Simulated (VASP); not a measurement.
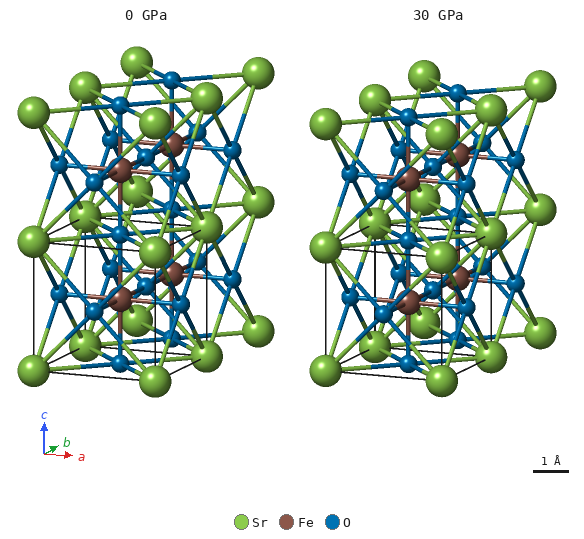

Crystalline SrFeO₃ (set up in Pm-3m), relaxed (cell and atoms) at several target pressures. The picture shows the first and the last member. Style: ball-and-stick. Shown: the cell of the calculation, repeated 1 × 2 × 2 with one cell outlined, slightly off an axis.

Computed with VASP 6.6.1: PBE, VASP PAW PBE potentials, recommended. Settings: plane-wave cutoff 600 eV; k-point mesh 5 × 5 × 5; occupations fermi-dirac; smearing width 0.05 eV; collinear spin.

```csv
pressure (GPa),volume (Å³/atom),a (Å)
0,11.301,3.837
2,?,?
5,10.977,3.800
10,10.703,3.768
20,10.243,3.714
30,9.867,3.668
```

**Fill in the missing row.**

Murnaghan's form V = V₀(1 + B′P/B₀)^(−1/B′), with V₀ = 11.301 Å³ from the row at zero pressure, fits the other rows with B₀ = 163 GPa and B′ = 4.29 (largest miss 0.003 Å³). At 2 GPa it gives 11.301 × (1 + 4.29 × 2/163)^(−1/4.29) = 11.167 Å³ per atom. The calculation gives 11.164 Å³/atom (a = 3.822 Å). The estimate is 0.003 Å³/atom too high. From the first member to the last: Fe–Sr 3.323 → 3.176 Å, O–Sr 2.713 → 2.593 Å, Fe–O 1.919 → 1.834 Å.

The whole series:

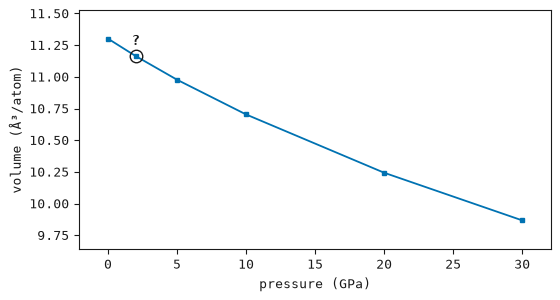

Time and hardware: 6 timed runs behind this (PBE cell relaxation; inputs of 5 atoms) needed 49 s to 1.9 min of wall time each (median 56 s), on one MPI rank of Intel Xeon 6975P-C (Granite Rapids). Launch command: `mpirun -np 1 vasp_std > vasp.out`. The hosts were shared, so the times are rough.
